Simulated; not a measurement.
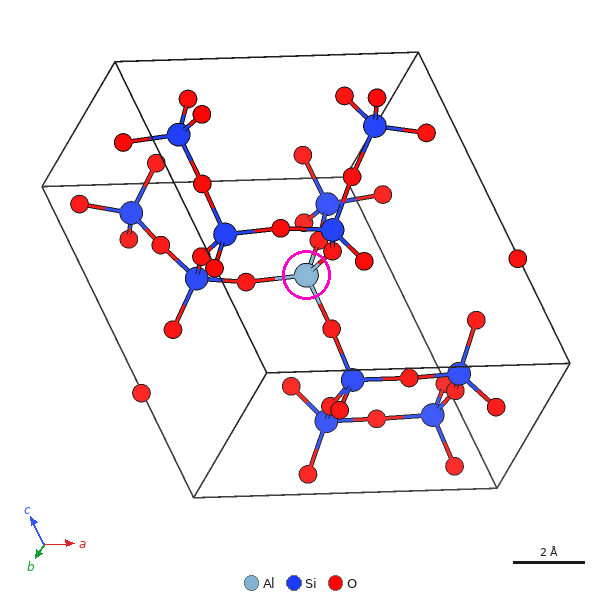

The crystal in a ball-and-stick representation, seen from a general direction. The frame is the supercell; atoms at its boundary are shown with their periodic copies. The host is SiO2, in a cell of 36 sites, and the cell is neutral. A ring marks the defect's site.

What imperfection does the supercell contain?

Aluminium on a silicon site (a substitutional impurity). It is bonded to four O in a tetrahedral arrangement at about 1.7 Å.

Theory: DFT PBEsol, scalar-relativistic, plane waves, PAW. Numerical settings: a kinetic-energy cutoff of 420 eV, k-point mesh 2×2×2, Gaussian smearing of 0.01 eV, collinear spins.

Does the defect carry a magnetic moment?

Yes, a net moment of 1.0 μB per cell in this solution.

The atoms were relaxed in the host's cell with DFT PBEsol, scalar-relativistic, plane waves, PAW.

Run time: the PBEsol relaxation behind this (36 atoms in its input) needed 3.3 min of wall time on 4 threads (processor not recorded). The program was a development build.
